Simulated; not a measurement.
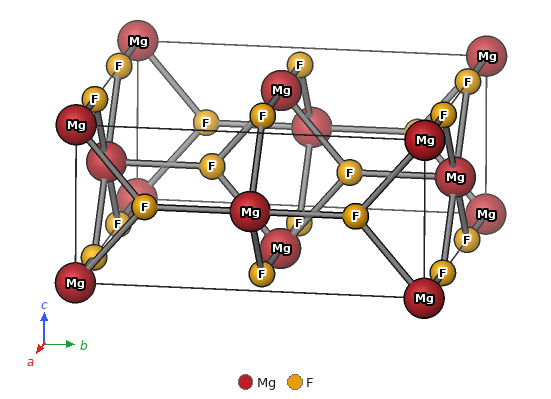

The figure gives a ball-and-stick picture of the atoms, viewed slightly off an axis. The parallelepiped is the conventional unit cell.

The lattice constants are a = 6.471 Å, b = 6.601 Å, c = 3.016 Å, α = 90.00°, β = 91.63°, γ = 90.00°.

The composition is MgF2.

### Which Bravais lattice does it have?

Base-centred monoclinic.

### Space group?

C2/m (No. 12), with Mg on 2a, Mg on 2d, F on 4i and F on 4h.

### What does the coordination shell of F look like?

Three Mg at about 1.9 to 2.0 Å.

### What is the topology of the bonding, in broad terms?

The bonds build a three-dimensional framework.

Its origin is a structure as deposited in the Crystallography Open Database. The cell was then strained or its atoms displaced on purpose. An electronic-structure calculation with the program was run on it.

Cost: the run behind this (6 atoms in its input) took 30 s (wall time) on 2 threads of Arm Neoverse V1, with a peak memory of 0.56 GiB. The host was shared, and the program was a development build.
